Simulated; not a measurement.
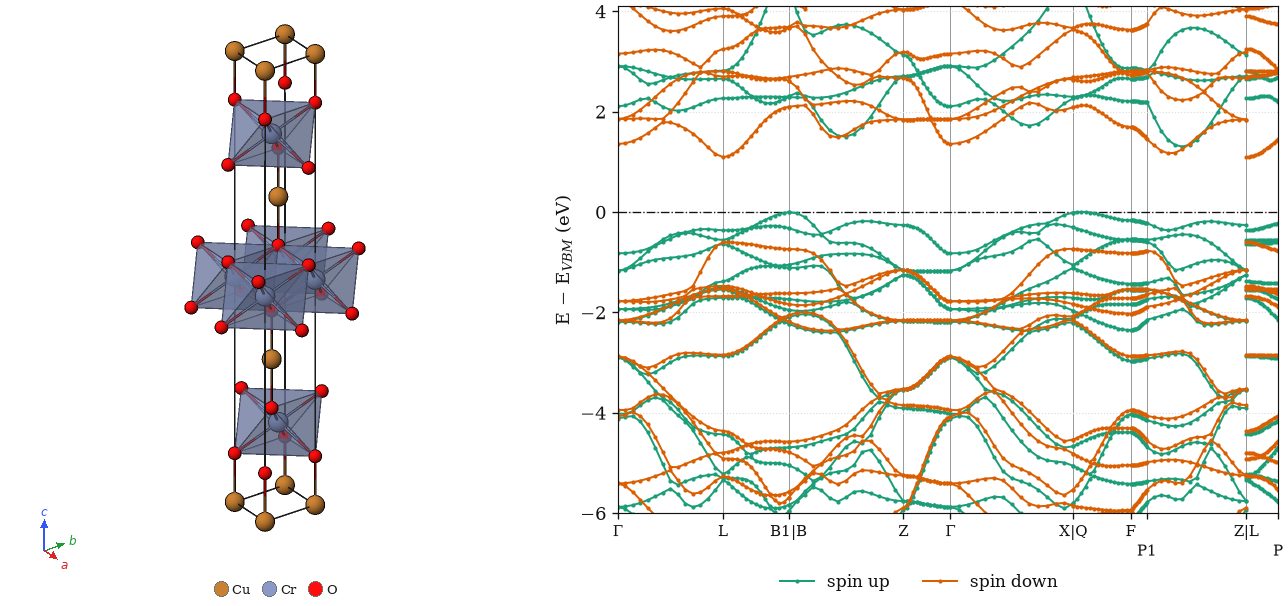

Band structure, beside the structure. Energies are counted from the top of the valence band.

This input was run:

```yaml
crystal:
  lattice:
    - [1.4867, 0.8583466452, 5.7]
    - [-1.4867, 0.8583466452, 5.7]
    - [0.0, -1.7166932904, 5.7]
  atoms:
    - { symbol: Cu, position: [0.0, 0.0, 0.0], spin: 0.6 }
    - { symbol: Cr, position: [0.5, 0.5, 0.5], spin: 3.0 }
    - { symbol: O, position: [0.89208, 0.89208, 0.89208] }
    - { symbol: O, position: [0.10792, 0.10792, 0.10792] }
hamiltonian:
  xc: pbe
  pseudopotentials: { kind: paw }
magnetization:
  spin_polarized: true
kpoints:
  mp_grid: { grid: [10, 10, 10] }
  band_path:
    path:
      - [[0.0, 0.0, 0.0], [0.5, 0.0, 0.0], [0.5, 0.1817843226, -0.1817843226]]
      - [[0.8182156774, 0.5, 0.1817843226], [0.5, 0.5, 0.5], [0.0, 0.0, 0.0], [0.3408921613, 0.0, -0.3408921613]]
      - [[0.6591078387, 0.3408921613, 0.0], [0.5, 0.5, 0.0], [0.6591078387, 0.6591078387, 0.1817843226], [0.5, 0.5, 0.5]]
      - [[0.5, 0.0, 0.0], [0.8182156774, 0.3408921613, 0.3408921613]]
    npoints: 14
scf:
  occupations: { method: fermi_dirac, width: 0.05 }
  n_extra_bands: 10
output:
  forces: true
  stress: true
  eigenvalues: true
  fatbands: true
```

System: CrCuO2, space group R-3m (No. 166), 4 atoms in the primitive cell.

Computed with an electronic-structure code: PBE, built-in PAW, collinear spin, ferromagnetic start, no spin-orbit coupling, 10×10×10 k mesh, 420 eV cutoff.

> Is there a gap? Give its size, its kind and where the band edges lie.

The bands leave a gap. The gap along this path is 1.09 eV and indirect, from the valence-band top between Q and F to the conduction-band bottom at L; the smallest direct gap within one spin is 1.59 eV, between P1 and Z. The top filled level has spin up and the bottom empty one spin down.

The run ends ferromagnetic, with 3.00 μB a cell. The magnetic state is the one that this start led to; another may lie lower. LDA, GGA and most meta-GGA functionals understate gaps. The cell is at 4 GPa in this functional. In reduced coordinates of the cell that was run, L is (0.5, 0, 0), B1 is (0.5, 0.182, −0.182), B is (0.818, 0.5, 0.182), Z is (0.5, 0.5, 0.5), X is (0.341, 0, −0.341), Q is (0.659, 0.341, 0), F is (0.5, 0.5, 0), P1 is (0.659, 0.659, 0.182) and P is (0.818, 0.341, 0.341).

Time and hardware: a run of the PBE band structure behind this (4 atoms in its input) took 25 s of wall time on one thread of Intel Xeon at 2.3 GHz, with a peak memory of 0.55 GiB. Command: `dft run input.yaml --threads 1 --pin off --max-ram 3584MiB --backend cpu --events-out ev --progress --plain --runs-dir out`. The host was shared, so the time is rough. The program was a development build.
